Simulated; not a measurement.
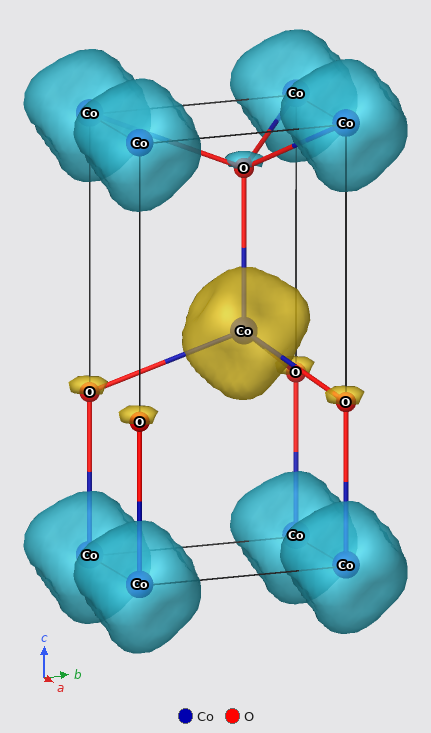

Figure. CoO. Isosurfaces of the spin density at +0.3 (yellow) and −0.3 e/Å³ (cyan), seen slightly off an axis. Sticks mark near contacts.

Space group P6₃mc; a structure from a database of computed crystals, not necessarily the ambient phase; computed pressure about −10 GPa in this cell; spin-polarised.

Level of theory: DFT PBEsol, scalar-relativistic, plane waves, PAW.

Core electrons are frozen (PAW), and the valence fields are smoothed inside the atomic spheres.

```
Co O
1.0
     3.19765    0.00000    0.00000
    -1.59882    2.76924    0.00000
     0.00000    0.00000    5.22871
Co O
2 2
Direct
  0.00000 0.00000 0.00347
  0.33333 0.66667 0.50336
  0.00000 0.00000 0.37161
  0.33333 0.66667 0.87156
```

Q: Which atoms carry the moments, and with what signs?

A: The spin density sits on Co: +2.1 μB and −2.1 μB in one cell of 4 atoms, with smaller moments on other sites: O (±0.16 μB): antiferromagnetic in this solution, which needn't be the ground state, with some nearest magnetic neighbours parallel and some opposed. The cell of the calculation (4 atoms) carries 0.0 μB of net spin moment.

The PBEsol single point behind this (4 atoms in its input) took 4.1 min (wall time) on one thread of Intel Xeon Platinum 8259CL (Skylake/Cascade Lake), with a peak memory of 1.2 GiB. The command was `dft run input.yaml --threads 1 --pin off --max-ram 2560MiB --backend cpu --events-out ev --progress --plain --runs-dir out`. The host was shared with other jobs. The program was a development build.
